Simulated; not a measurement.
# Run report: SnO₂, single-point calculation

The run: single-point calculation of SnO₂ (I4₁/amd, 6 atoms in the cell). Method and program: DFT LDA, scalar-relativistic, plane waves, PAW, no spin polarisation.

The structure was made by swapping elements on the sites of another compound; it need not be a known phase. It belongs to a series of runs on one base structure; here: Zr -> Sn on all its sites. Figures and captions count atoms from 1; the log counts them from 0 in places.

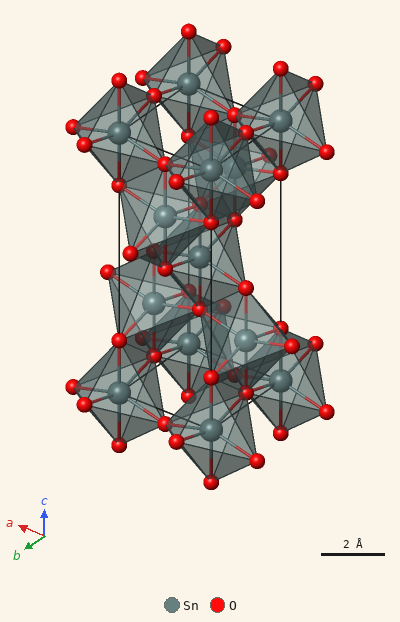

The input geometry (polyhedral view of the cell 2 times as large as that of the calculation, set on its symmetry axes, seen at an oblique angle; polyhedra are completed across the faces of the cell).

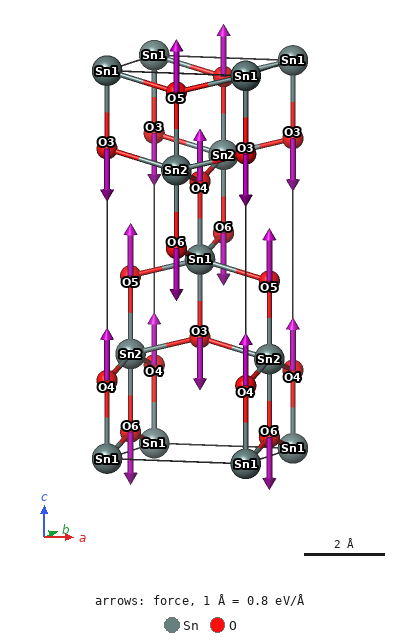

Forces on the atoms as pink arrows (ball-and-stick view of the cell 2 times as large as that of the calculation, set on its symmetry axes, seen slightly off an axis; atoms are numbered from 1 in the order of the input). The largest act on all 4 O atoms (1.07 eV/Å). The geometry is not a stationary point of this energy.

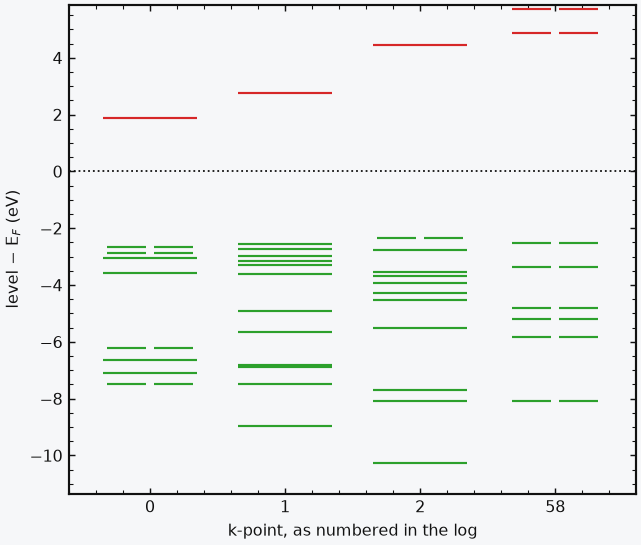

Kohn–Sham levels near the Fermi level (dotted) at the few k-points that the log prints; levels within 0.02 eV of each other stand side by side. Among these points the highest filled and lowest empty levels are 4.21 eV apart; the gap on the full mesh, 3.75 eV, has an edge at a point that isn't printed.

These pictures come from the run below.

### Input file
```yaml
crystal:
  lattice:
    - [-1.8342134854, 1.8342134854, 4.8871144983]
    - [1.8342134854, -1.8342134854, 4.8871144983]
    - [1.8342134854, 1.8342134854, -4.8871144983]
  atoms:
    - { symbol: Sn, position: [0.0, 0.0, 0.0] }
    - { symbol: Sn, position: [0.75, 0.25, 0.5] }
    - { symbol: O, position: [0.7986281243, 0.7986281243, 0.0] }
    - { symbol: O, position: [0.2013718757, 0.2013718757, 0.0] }
    - { symbol: O, position: [0.9513718757, 0.4513718757, 0.5] }
    - { symbol: O, position: [0.5486281243, 0.0486281243, 0.5] }
basis:
  ecutwfc: 420
kpoints:
  mp_grid: { grid: [8, 8, 8] }
hamiltonian:
  xc: lda
scf:
  occupations: { method: gaussian, width: 0.1 }
output:
  forces: true
  stress: true
  eigenvalues: true
```

Run as:
```bash
dft run input.yaml --threads 1 --pin off --max-ram 2560MiB --backend cpu --events-out ev --progress --plain --runs-dir out
```

### The program's output
```
basis.fft_grid_basis auto: the FFT boxes are laid along the combinations [[1, 0, 1], [0, 1, 1], [0, 0, 1]] of the cell's own vectors, 3.668, 3.668 and 5.533 Å long. The dense box has 25×25×40 points. Along the cell's own vectors, as sized, it would have 40×40×40, 2.56 times as many. Of the 16 symmetry operations that the crystal satisfies within crystal.symmetry.tolerance (time reversal apart; of a slab, those that keep its plane) the dense box along the cell's own vectors carries 16, and the one as laid loses 14 of those. basis.fft_grid_basis: typed keeps the cell's own vectors: state it where this run's energies or levels are differenced outside the engine with another run's, or held beside a run that keeps those vectors.
Engine: dft, x86_64-unknown-linux-gnu
Pseudopotentials: kind: paw
Pseudopotential: Sn, paw, valence charge 14, recommended cutoff 420 eV (normal), Sn.paw
Pseudopotential: O, paw, valence charge 6, recommended cutoff 420 eV (normal), O.paw
Functional definition: SPW92
  exchange = slater_x
  correlation = pw_c
Crystal: 6 atoms, lattice volume = 65.768 Å³
Basis set: ecut = 420 eV, 1293 PW (Γ), FFT grids on a1+a3, a2+a3, a3
Bands: 32, of which v1, the nominal top of the filled ones, is band 26 counted from 1 (25 counted from 0)
Symmetry: 16 space group operations
Space group: I41/amd (ITA 141), of the structure as read, at distance tolerance 4.0e-5 Å
k-points: 59 of 512
Non-local potential: Sn, projectors of the file, l = 0: 2, l = 1: 2, l = 2: 2, l = 3: 2
Non-local potential: O, projectors of the file, l = 0: 2, l = 1: 2, l = 2: 1
PAW form: soft (Blöchl's): semilocal exchange-correlation on the pseudo side does not see the compensation charge
PAW frozen core: Sn, regenerated for the run's functional, and the local potential with it (the file was generated under x = pbe(κ = 0.804, μ = 0.2195149727645171), c = pbe(β = 0.06672455060314922))
PAW frozen core: O, regenerated for the run's functional, and the local potential with it (the file was generated under x = pbe(κ = 0.804, μ = 0.2195149727645171), c = pbe(β = 0.06672455060314922))
PAW one-centre angular grid: Sn, 590 points (default); XC on 64 Gauss nodes
PAW one-centre angular grid: O, 110 points (default); XC on 64 Gauss nodes
Initial density: superposition of atomic densities (neutral atoms: chi_scale 0, normalization atom), corrected by the library's trained network
Initial wavefunctions: pseudopotential atomic-orbital guess
Functional: x = slater, c = lda
SCF iter   1: F=—  HF=-13977.557795 eV  |F-HF|=—  |Δ(HF+E_count)|=         —  Δρ=1.59e-2  dr2=1.22e-1  ethr=1.77e-3  ⟨swp⟩=6.3  Hψ=8482  notcnv=0  defer=3
preconditioner: auto → Resta (q_TF=auto, 2.624 Å⁻¹)  ε∞=3.5  [insulator: Δε(μ)=3.627 eV  Ē_g=20.781 eV  σ=0.100 eV  W_gap=1.00  n_scr=24 (ndim 8)  ℏωp=33.0 eV  f_vac=0.098  D(μ)=0.00/eV (n_scr^D=0)  ε∞_Penn≈3.5]
SCF iter   2: F=—  HF=-13977.520777 eV  |F-HF|=—  |Δ(HF+E_count)|=   3.70e-2  Δρ=4.74e-3  dr2=6.71e-3  ethr=2.34e-4  ⟨swp⟩=2.7  Hψ=3808  notcnv=0  defer=96
SCF iter   3: F=—  HF=-13977.518316 eV  |F-HF|=—  |Δ(HF+E_count)|=   2.46e-3  Δρ=1.71e-3  dr2=1.11e-3  ethr=1.29e-5  ⟨swp⟩=2.7  Hψ=3322  notcnv=0  defer=39
automatic band count: iteration 3 solves 31 bands in place of 32: the levels show a gap, and the empty bands left out lie too high to hold charge; the band table lists the bands solved (type scf.n_extra_bands for more)
SCF iter   4: F=—  HF=-13977.517990 eV  |F-HF|=—  |Δ(HF+E_count)|=   3.27e-4  Δρ=3.65e-4  dr2=5.33e-5  ethr=2.13e-6  ⟨swp⟩=2.2  Hψ=2499  notcnv=0  defer=39
SCF iter   5: F=—  HF=-13977.517987 eV  |F-HF|=—  |Δ(HF+E_count)|=   2.20e-6  Δρ=7.68e-5  dr2=3.40e-6  ethr=1.02e-7  ⟨swp⟩=2.0  Hψ=2979  notcnv=0  defer=39
SCF iter   6: F=—  HF=-13977.517988 eV  |F-HF|=—  |Δ(HF+E_count)|=   8.05e-7  Δρ=1.39e-5  dr2=1.05e-7  ethr=6.54e-9  ⟨swp⟩=2.5  Hψ=3324  notcnv=0  defer=39
SCF iter   7: F=-13977.517988 eV  HF=-13977.517988 eV  |F-HF|=1.02e-10  |Δ(HF+E_count)|=   1.85e-8  Δρ=1.68e-6  dr2=1.36e-9  ethr=1.92e-10  ⟨swp⟩=8.5  Hψ=7864  notcnv=0
SCF 1 converged in 7 iterations: F = -13977.517988 eV  dr2 = 1.36e-9
  greatest PAW one-centre occupation: 0.999 electrons in one spin orbital (limit 2), on the Sn atom at site 1 (counted from 0), in its partial waves of l = 2
SCF converged after 7 iterations
Free energy (F): -13977.517988 eV
Harris-Foulkes:  -13977.517988 eV  (|F-HF|=1.02e-10)
Internal energy: -13977.517988 eV  (E = F + TS)
E sigma→0 (E₀):  -13977.517988 eV
Fermi energy:    11.880062 eV
--- Per-component energies (eV) ---
  E_band       = -72.345473
  E_kinetic    = 1113.390537
  E_local      = -3171.264661  (includes V_loc(G=0)·N_el)
  E_nonlocal   = 156.922633
  E_hartree    = 1654.201034
  E_xc         = -1049.812783
  E_vxc        = -574.341221  (∫ρ·V_xc dr)
  E_paw        = -8611.224552  (= ΣΔE_a)
  E_vpaw       = -905.465567  (= ΣTr[D̂ρ^β])
  E_aug_tail   = 0.010353  (compensation charges beyond the density's cutoff)
  E_ewald      = -4070.978031
  E_core_change = 1.237482  (= ΣΔE_core)
  E_smearing   = -0.000000  (= −TS)
  E_closure    = -0.000000  (closes the sum)
  Σ components = -13977.517988   (vs F -13977.517988, Δ=0.00e0)
--- Forces (eV/Å), atoms counted from 1 ---
  atom   1  Sn     0.00000000    -0.00000000     0.00000000
  atom   2  Sn     0.00000000     0.00000000     0.00000000
  atom   3  O      0.00000000     0.00000000    -1.06839610
  atom   4  O      0.00000000     0.00000000     1.06839610
  atom   5  O     -0.00000000     0.00000000     1.06839610
  atom   6  O      0.00000000    -0.00000000    -1.06839610
  max |Σ_I F_I| component: 1.30e-18 eV/Å
--- Stress (GPa, compression-positive) ---
       61.400994       0.000000       0.000000
        0.000000      61.400994      -0.000000
        0.000000       0.000000      57.783942
  P = ⅓ Tr σ = 60.1953 GPa (601.953 kbar)
--- Band table (eV; the first three rows and the last of 59) ---
  k-point 0: bands = ["-10.9846", "-10.8221", "-10.6443", "-10.1057", "-9.2481", "-9.1905", "-9.1905", "-8.8674", "-8.8674", "-8.8320", "-8.7510", "-5.2754", "-4.4885", "-3.6967", "4.3846", "4.3846", "4.7743", "5.2368", "5.6745", "5.6745", "8.2946", "8.8359", "9.0234", "9.0234", "9.2011", "9.2011", "13.7534", "18.0578", "19.9502", "19.9998", "20.7210"]
  k-point 1: bands = ["-10.8685", "-10.7651", "-10.5313", "-10.0851", "-9.2055", "-9.1713", "-9.1684", "-8.8908", "-8.8444", "-8.7993", "-8.7253", "-5.4619", "-4.5364", "-4.1698", "2.9166", "4.4109", "4.9842", "5.0706", "6.2303", "6.9770", "8.2769", "8.5780", "8.7227", "8.9096", "9.1347", "9.3259", "14.6315", "18.1543", "20.0291", "20.4842", "20.6746"]
  k-point 2: bands = ["-10.6253", "-10.5371", "-10.2073", "-10.1069", "-9.2547", "-9.1047", "-9.0075", "-8.9506", "-8.8712", "-8.8276", "-8.2888", "-5.9747", "-5.2126", "-4.7544", "1.6012", "3.8010", "4.1715", "6.3586", "7.3438", "7.5837", "7.9359", "8.2010", "8.3310", "9.1299", "9.5243", "9.5392", "16.3380", "18.5722", "20.1648", "20.1825", "21.2533"]
  k-point 58: bands = ["-11.1580", "-11.1580", "-9.9916", "-9.9916", "-9.2745", "-9.2745", "-8.7916", "-8.7916", "-8.7695", "-8.7695", "-8.1591", "-8.1591", "-3.2555", "-3.2555", "3.7887", "3.7887", "6.0349", "6.0349", "6.6716", "6.6716", "7.0745", "7.0745", "8.5032", "8.5032", "9.3765", "9.3765", "16.7426", "16.7426", "17.6014", "17.6014", "23.6470"]
```

### Key numbers

| quantity | value |
| --- | --- |
| outcome | converged |
| space group (tolerance 0.01 Å) | I4₁/amd (141) |
| electrons treated | 52 |
| free energy | −13977.5180 eV |
| Fermi energy | 11.880 eV |
| gap on the k-point mesh | 3.75 eV |
| pressure | 60.20 GPa |
| largest force (length of the vector) | 1.068 eV/Å |
| hardware | 1 thread of Oxide Virtual Turin-like (Zen 5), 32 GiB of memory available, shared host |
| wall time | 7.6 s |
| peak memory | 0.41 GiB |

### Notes

The cell is under a pressure of 60 GPa at this level, so it is not at its volume of zero pressure.
